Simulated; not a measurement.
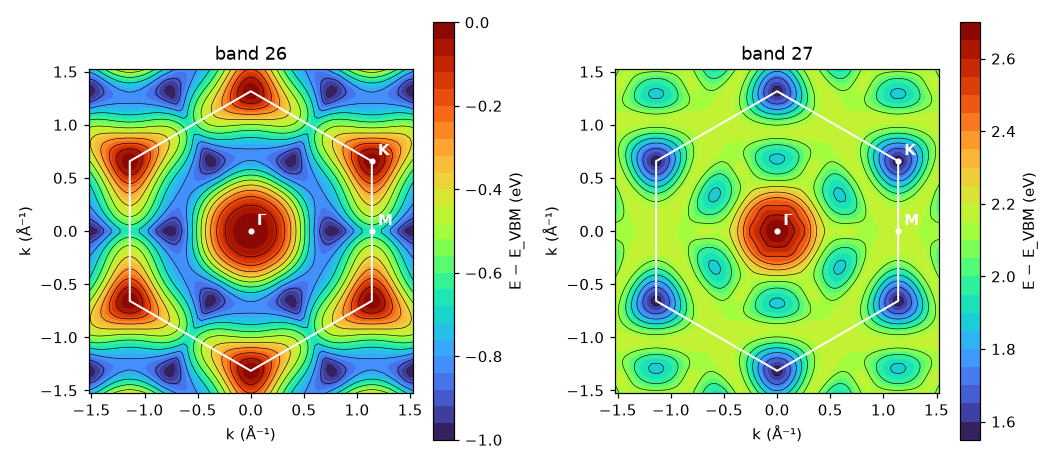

Two bands of one free-standing MoS₂ layer cut from the bulk crystal (space group of the slab cell P-6m2) over the plane of the sheet: the highest mostly filled and the lowest mostly empty one.

The calculation used an electronic-structure code, DFT PBE, spin-orbit coupling, plane waves, PAW; levels and slopes on a dense k mesh at the converged density. Non-magnetic. Mesh 60×60×1, interpolated with the band slopes. Cell and positions as given, without relaxation. The cell comes from a database of computed structures, not from a measurement.

**Give both levels and their distance at the named points.**

```
point  lower band (eV)  upper band (eV)  distance (eV)
    Γ             0.00             2.67           2.67
    K             0.00             1.58           1.58
    M            −0.67             2.17           2.84
```

**Where are the band edges of the whole zone?**

The valence band has one maximum at Γ, mass 2.87 mₑ in all directions; the conduction band has two equivalent minima at K, mass 0.40 mₑ in all directions. The gap is indirect, 1.58 eV at this level of theory (semilocal functionals give gaps that are too small, and can reorder valleys that lie close). It is nearly direct: the smallest vertical gap, at K, is only 1.58 eV, so the kind of gap isn't settled at this level. Another valley lies within 0.05 eV of an edge.

The run behind this (3 atoms in its input) took 19 min of wall time on one thread of Arm Neoverse N1, with a peak memory of 1.8 GiB. Command: `dft run input.yaml --threads 1 --pin off --max-ram 3072MiB --backend cpu --events-out ev --progress --plain --runs-dir out`. The host was shared, so the time is rough. The program was a development build.
